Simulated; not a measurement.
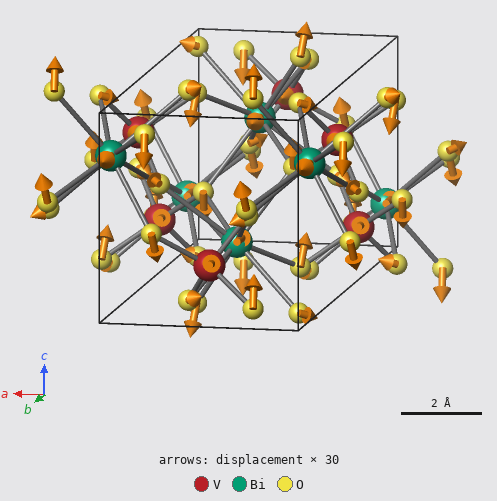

This is a relaxation of crystalline VBiO$_{4}$ (built on the database structure type). The starting structure is drawn; orange arrows show the displacements (the part carried along by the change of the cell is left out), 30 times their true length.

A ball-and-stick model of the cell of the calculation, seen from a free direction.

Theory: DFT, PBE, plane waves, PAW. Settings: plane-wave cutoff 420 eV; k-point mesh 4 × 2 × 4; occupations fermi dirac; smearing width 0.02 eV; no spin polarisation; cell and atoms relaxed; force threshold 0.005 eV/Å.

### What did the optimiser do to the structure, and how much energy did it gain?

The largest moves relative to the cell, 0.033 Å, are those of Bi atoms. Largest moves by element: Bi 0.033 Å, O 0.031 Å, V 0.022 Å. The drawn cell changes at constant volume: a 5.109 → 5.079 Å (−0.6 %), b 12.056 → 12.085 Å (+0.2 %), c 5.372 → 5.388 Å (+0.3 %). Some distances before and after: Bi–O 2.661 → 2.698 Å, O–V 1.712 → 1.683 Å, Bi–O 2.374 → 2.353 Å, Bi–O 2.565 → 2.583 Å. Bond angles that change, for instance: O–Bi–O 131.1° → 133.6°. The space group stays Pbcn (No. 60). After 6 accepted moves (7 points after the start) the energy has fallen by 0.140 eV per cell of the calculation. Largest force component: 0.62 eV/Å at the start, 0.0028 eV/Å at the end. Pressure: −3.00 GPa at the start and −0.01 GPa at the end. At 1 point the geometry stayed and the basis and grid were re-selected for the new cell (energy shift of 0.7 meV per cell of the calculation at most each time). Cost: 46 s on 1 × NVIDIA H100 80GB HBM3 with 4 threads of AMD EPYC 7R13 Processor (Zen 3) (shared host), peak memory 1.4 GiB.
